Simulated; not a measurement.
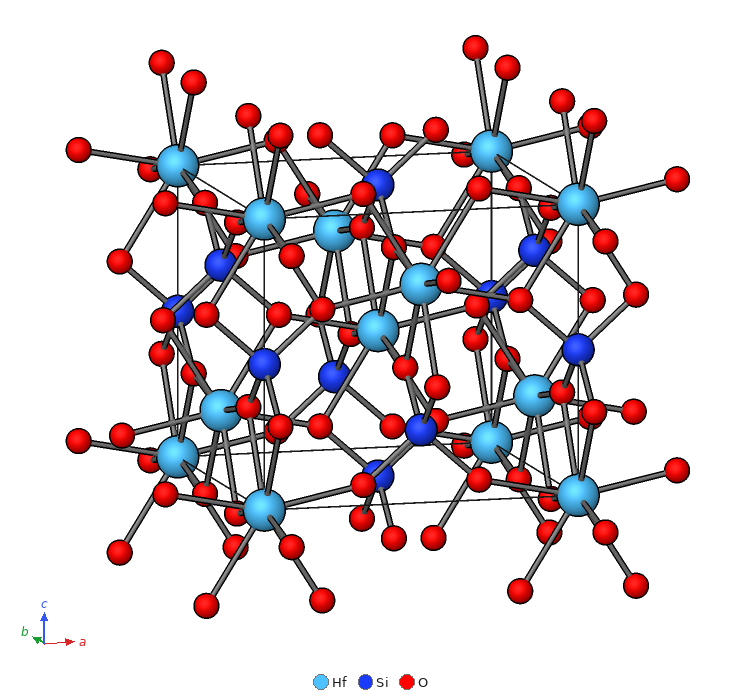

Ball-and-stick representation of a periodic structure, projected slightly off an axis. The wireframe shows the conventional unit cell. Some neighbours outside the box are added.

HfSiO4, space group I4_1/amd (No. 141), a = 6.582 Å, b = 6.582 Å, c = 5.972 Å, α = 90.00°, β = 90.00°, γ = 90.00°. It goes back to a structure as deposited in the Crystallography Open Database. Earlier steps of the study may have refined or changed the cell and positions. The program was used for an electronic-structure calculation on it.

This one geometry was computed with an electronic-structure code (DFT, plane waves, PAW) at six levels of theory: PBE with spin-orbit coupling, PBE0, dielectric-dependent PBE0 (fraction 1/eps_inf of PBE), PBE, r2SCAN and r2SCANh. It was relaxed beforehand with r2SCAN.

**Which level gives the highest pressure at this volume, and what does that say about its equilibrium volume?**

Highest: PBE with spin-orbit coupling (6.2 GPa) and PBE (6.4 GPa), which points to the largest equilibrium volume. Lowest, with the smallest volume: r2SCANh (-1.5 GPa). Levels within 0.5 GPa of each other can't be told apart.

**How does the band gap change with the level of theory?**

PBE with spin-orbit coupling: a gap of 5.42 eV, indirect; PBE: a gap of 5.43 eV, indirect; r2SCAN: a gap of 6.00 eV, indirect; r2SCANh: a gap of 6.96 eV, indirect; PBE0: a gap of 8.02 eV, indirect; dielectric-dependent PBE0 (fraction 1/eps_inf of PBE): a gap of 8.06 eV, indirect.

**Collect the results in a table.**

| level | cutoff (eV) | k-mesh of the run's cell | gap (eV) | pressure (GPa) |
| --- | --- | --- | --- | --- |
| PBE with spin-orbit coupling | 420 | 6×6×6 | 5.42 | 6.2 |
| PBE0 | 420 | 4×4×4 | 8.02 | -0.2 |
| dielectric-dependent PBE0 (fraction 1/eps_inf of PBE) | 420 | 4×4×4 | 8.06 | -0.3 |
| PBE | 420 | 6×6×6 | 5.43 | 6.4 |
| r2SCAN | 500 | 6×6×6 | 6.00 | 0.0 |
| r2SCANh | 500 | 4×4×4 | 6.96 | -1.5 |

Gaps are taken on the k-mesh, the band path or extra points of each run.

Cost: 6 timed runs behind this (inputs of 12 atoms) needed 11 s to 4.3 min of wall time each (median 2.1 min), on 4 threads of Arm Neoverse V1. Among them: PBE band structure, 11 s; r2SCAN single point, 13 s; PBE0 single point, 3.1 min; r2SCANh single point, 4.1 min. Launch command: `dft run input.yaml --threads 4 --pin off --max-ram 7372MiB --backend cpu --events-out ev --progress --plain --runs-dir out`. This isn't a like-for-like benchmark. The hosts were shared, and the program was a development build.
